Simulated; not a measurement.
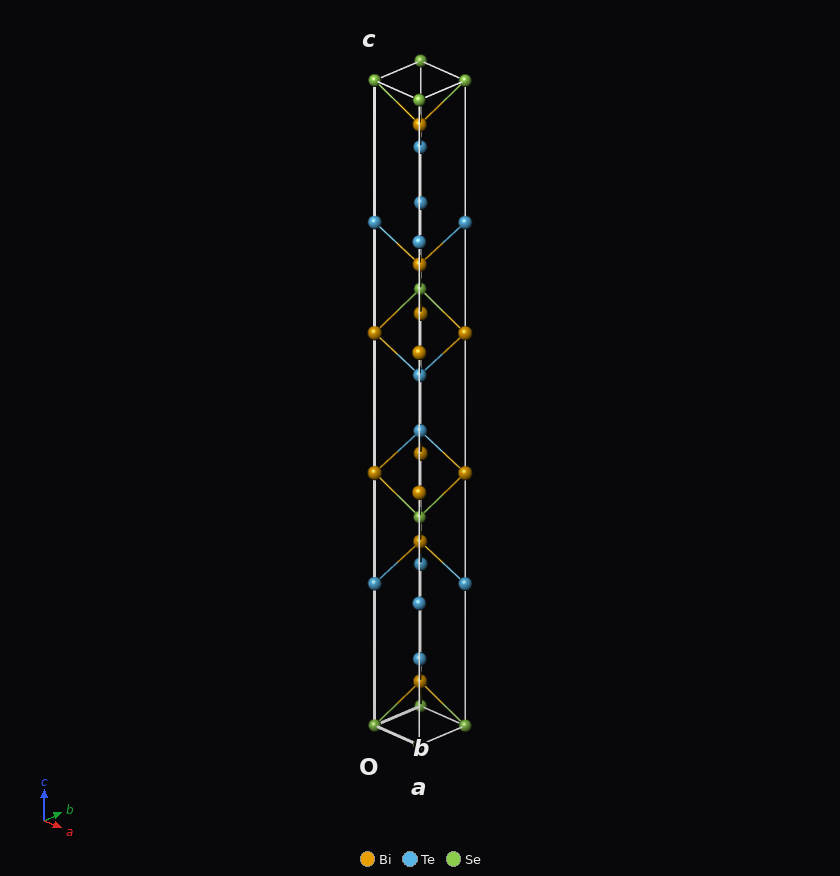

Crystal: Bi2Te2Se, coordinates from a relaxation with DFT PBE, scalar-relativistic, plane waves, PAW. One unit cell is drawn above. All values are computed from the atomic coordinates in the standard setting (tolerance 0.002 Å).

```yaml
crystal:
  lattice:
    - [4.35006, 0.00000, 0.00000]
    - [-2.17503, 3.76726, 0.00000]
    - [0.00000, 0.00000, 32.02279]
  atoms:
    - { symbol: Bi, position: [0.66667, 0.33333, 0.94176] }
    - { symbol: Bi, position: [0.66667, 0.33333, 0.72491] }
    - { symbol: Te, position: [0.33333, 0.66667, 0.88664] }
    - { symbol: Te, position: [0.00000, 0.00000, 0.78003] }
    - { symbol: Se, position: [0.00000, 0.00000, 0.00000] }
    - { symbol: Bi, position: [0.33333, 0.66667, 0.27509] }
    - { symbol: Bi, position: [0.33333, 0.66667, 0.05824] }
    - { symbol: Te, position: [0.00000, 0.00000, 0.21997] }
    - { symbol: Te, position: [0.66667, 0.33333, 0.11336] }
    - { symbol: Se, position: [0.66667, 0.33333, 0.33333] }
    - { symbol: Bi, position: [0.00000, 0.00000, 0.60842] }
    - { symbol: Bi, position: [0.00000, 0.00000, 0.39158] }
    - { symbol: Te, position: [0.66667, 0.33333, 0.55331] }
    - { symbol: Te, position: [0.33333, 0.66667, 0.44669] }
    - { symbol: Se, position: [0.33333, 0.66667, 0.66667] }
```

**What is its point group?**

-3m (D3d), order 12, trigonal system: one threefold axis, three twofold axes, three mirror planes, an inversion centre.

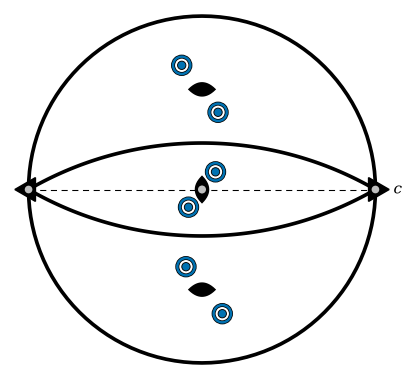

Stereographic projection: filled dots lie in the upper hemisphere, open rings in the lower; heavy lines are mirror planes (a heavy rim: a mirror in the plane of the page); lens, triangle, square and hexagon are 2-, 3-, 4- and 6-fold axes, a lens in an open square is −4, a triangle in an open hexagon −6; thin dashed diameters join the ends of axes that lie in the page; a small open circle marks inversion. The poles are one general form. The a axis points at the viewer.

**What does this class allow?**

Class -3m is centrosymmetric, so neither piezoelectric nor pyroelectric; it is not chiral. Its Laue class is -3m.

Time and hardware: a run of the PBE cell relaxation behind this (5 atoms in its input) needed 2.1 min on 2 threads of Arm Neoverse V2, with a peak memory of 0.88 GiB. Command: `dft run input.yaml --threads 2 --pin off --max-ram 5120MiB --backend cpu --events-out ev --progress --plain --runs-dir out`. The host was shared, so the time is rough. The program was a development build.
